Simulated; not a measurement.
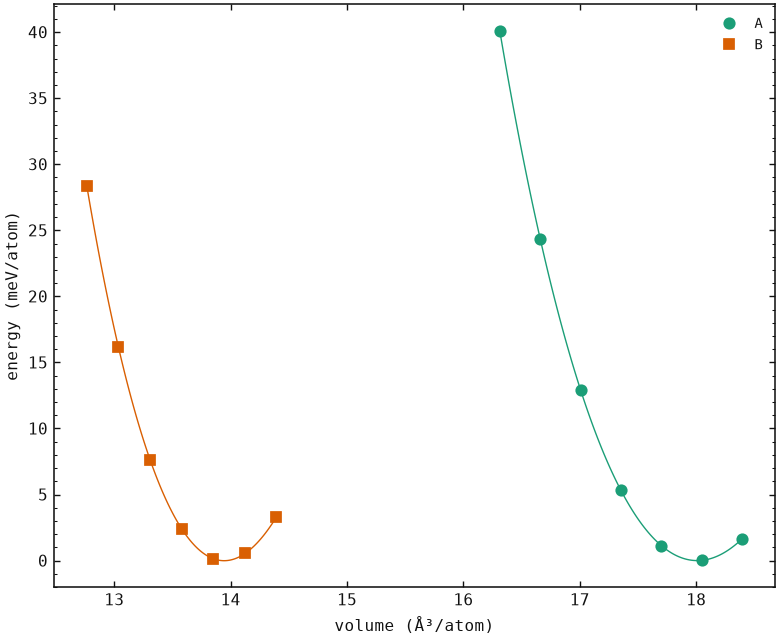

The figure compares two calculations of the energy against volume, each curve from its own zero. The first is for PbF₂, space group Fm-3m (No. 225).

The cell holds 3 atoms.

How it was computed, with an electronic-structure code: all-electron LAPW DFT, no spin polarisation; energies at scaled volumes of the given cell, shape and fractions fixed, counted from the fit's minimum, third-order Birch-Murnaghan fit. Level: PBE.

```
         setting                                   value
          k mesh                                   8×8×8
     occupations                             Fermi–Dirac
  smearing width                                 0.05 eV
      potentials  all electron LAPW, scalar relativistic
program settings               basis error eV/atom 0.001
```

In the second, Pb is replaced by Ca on all its sites, which gives CaF₂ in the same structure.

Q: Which of A and B is the second calculation, and what did the change do?

A: B. The equilibrium volume falls from 18.01 to 13.94 Å³/atom (−23 %) and the bulk modulus rises from 66.5 to 77.5 GPa (+17 %).

For PbF₂, limits of the calculation: spin-orbit coupling left out, heavy elements.

V0 and the bulk modulus come from third-order Birch–Murnaghan fits.

Time and hardware: of two timed runs behind this (PBE equation of state; inputs of 3 atoms), the shorter needed 14 s of wall time and the longer 44 s, on 2 threads of Arm Neoverse V1 or Intel Xeon 6975P-C (Granite Rapids). The hosts were shared, so the times are rough. The program was a development build.
